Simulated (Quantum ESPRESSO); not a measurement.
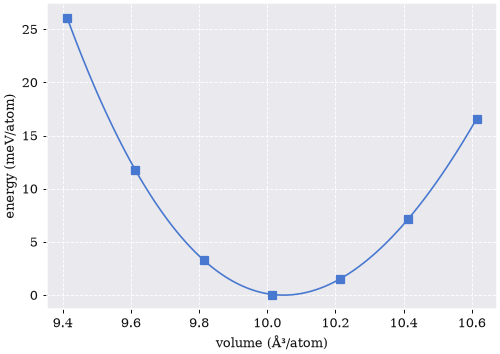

Plotted: energy against volume for FeO, space group Fm-3m (No. 225).

Cell as given: a = 3.048 Å, b = 3.048 Å, c = 3.048 Å, α = 60.00°, β = 60.00°, γ = 60.00°; 2 atoms.

How it was computed, with Quantum ESPRESSO 7.5: plane-wave DFT, collinear spins; energies at scaled volumes of the given cell, shape and fractions fixed, counted from the fit's minimum, third-order Birch-Murnaghan fit. Level: PBE, collinear spin.

```csv
setting,value
k mesh,11×11×11
occupations,Fermi–Dirac
smearing width,0.05 eV
potentials,SSSP 1.3 efficiency PBE
wave cutoff,870.8 eV
density cutoff,10640 eV
```

This calculation gives: equilibrium volume 10.05 Å³/atom and bulk modulus 184 GPa.

Now Fe is replaced by Yb on all its sites, which gives YbO in the same structure. The second calculation uses wave cutoff 748.313 eV and k mesh 9×9×9. How do these quantities change?

The equilibrium volume rises from 10.05 to 13.94 Å³/atom (+39 %) and the bulk modulus falls from 184 to 117 GPa (−36 %).

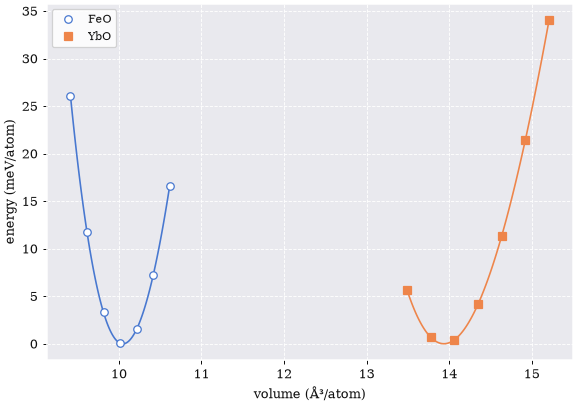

The two results together.

V0 and the bulk modulus come from third-order Birch–Murnaghan fits.

Time and hardware: of two timed runs behind this (PBE equation of state; inputs of 2 atoms), the shorter took 6.6 min of wall time and the longer 13 min, on one thread of Arm Neoverse V1 or Arm Neoverse V2. Launch command: `OMP_NUM_THREADS=1 pw.x -in pw.in > pw.out`. The hosts were shared with other jobs.
